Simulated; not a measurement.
The calculation's input:

```
crystal:
  lattice:
    - [1.4471013625, 0.8354843612, 5.9173542376]
    - [-1.4471013625, 0.8354843612, 5.9173542376]
    - [0.0, -1.6709687224, 5.9173542376]
  atoms:
    - { symbol: Cr, position: [0.5, 0.5, 0.5], spin: 3.0 }
    - { symbol: Pd, position: [0.0, 0.0, 0.0] }
    - { symbol: O, position: [0.88867409, 0.88867409, 0.88867409] }
    - { symbol: O, position: [0.11132591, 0.11132591, 0.11132591] }
magnetization:
  spin_polarized: true
kpoints:
  mp_grid: { grid: [10, 10, 10] }
scf:
  occupations: { method: fermi_dirac, width: 0.05 }
hamiltonian:
  xc: pbe
  pseudopotentials: { kind: paw }
output:
  forces: true
  stress: true
  eigenvalues: true
  populations: true
  write_density: true
  write_potential: true
  elf: true
  volumetric_format: npy
```

Run with:

```sh
dft run input.yaml --threads 2 --pin off --max-ram 6144MiB --backend cpu --events-out ev --progress --plain --runs-dir out
```

Below, planes, directions and counts refer to the conventional cell (a = 2.89 Å, b = 2.89 Å, c = 17.75 Å, α = 90.00°, β = 90.00°, γ = 120.00°).

Space group R-3m; a structure from a database of computed crystals, not necessarily the ambient phase; computed pressure about 15 GPa in this cell; spin-polarised.

All numbers below come from DFT, PBE, PAW with the program's default frozen-core files, scalar-relativistic.

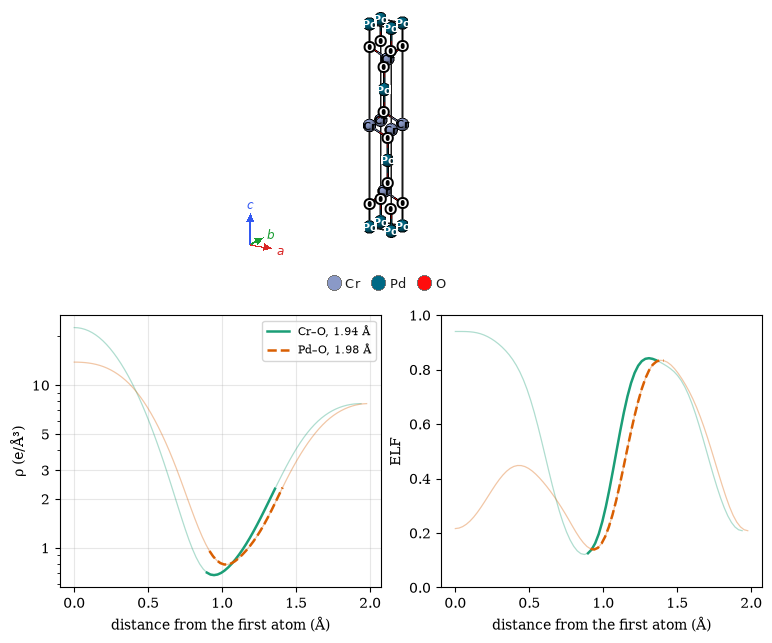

CrPdO₂. Valence pseudo-density and electron localisation function along straight lines between neighbouring atoms. Thin, pale parts lie inside the atomic spheres. The structure is drawn too.

The density is the valence pseudo-density of a PAW calculation; it isn't the true density close to the nuclei.

> What can be read from the curves?

Cr–O (1.94 Å): the density is about 0.69 e/Å³ at the midpoint; the ELF peaks at about 0.85 in the valence shell of O, 0.6 Å from its nucleus, and is about 0.20 at the midpoint (no shared electron pair shows on this line).
Pd–O (1.98 Å): ρ is about 0.81 e/Å³ halfway; the ELF peaks at about 0.85 in the valence shell of O, 0.6 Å from its nucleus, and is about 0.15 at the midpoint: no shared electron pair shows on this line.

Time and hardware: the run behind this (4 atoms in its input) needed 11 s of wall time on 2 threads of Arm Neoverse V2, with a peak memory of 0.49 GiB. The host was shared, so the time is rough. The program was a development build.
